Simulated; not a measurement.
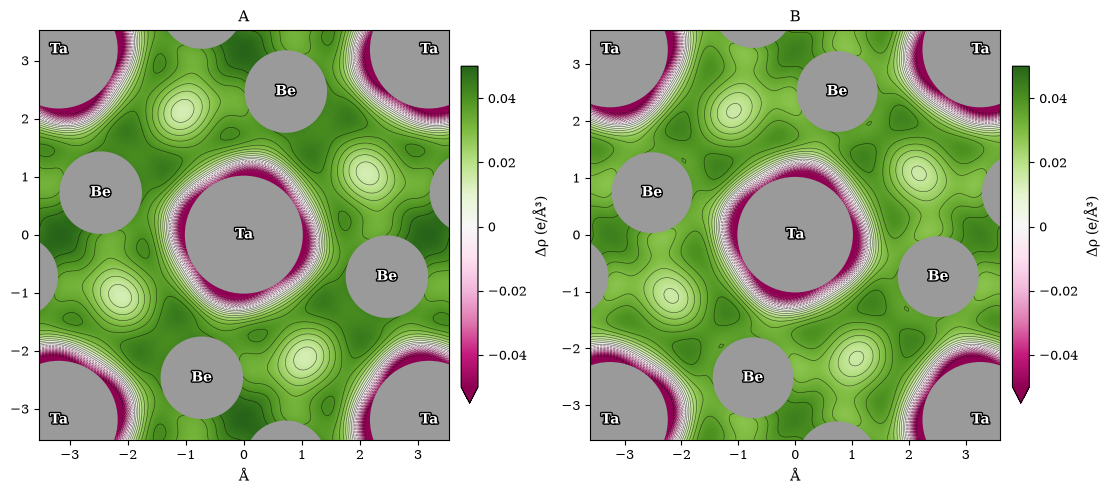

Ta₃Be₂: deformation density on the (001) plane of the conventional cell at two volumes, with the same fractional coordinates and one colour scale. Grey discs cover the cores. Panel A has 94 % of the volume of panel B.

Space group P4/mbm. The cell comes from a database of computed structures, not from a measurement.

Computed with DFT PBE, scalar-relativistic, plane waves, PAW.

Question: How do bonds, bonding charge and pressure respond to this change of volume?

Answer: From B to A, Be–Be goes from 2.09 to 2.05 Å, and Δρ at its midpoint from +0.04 to +0.05 e/Å³. From B to A, Be–Ta goes from 2.54 to 2.48 Å, and Δρ at its midpoint from about zero to −0.005 e/Å³. The pressure is 1 GPa in B and 14 GPa in A. The rearranged charge is 0.21 e an atom in B and 0.20 e in A.

Of two timed runs behind this (inputs of 10 atoms), the shorter needed 3.2 min of wall time and the longer 3.3 min, on 2 threads of Arm Neoverse N1. The hosts were shared with other jobs. The program was a development build.
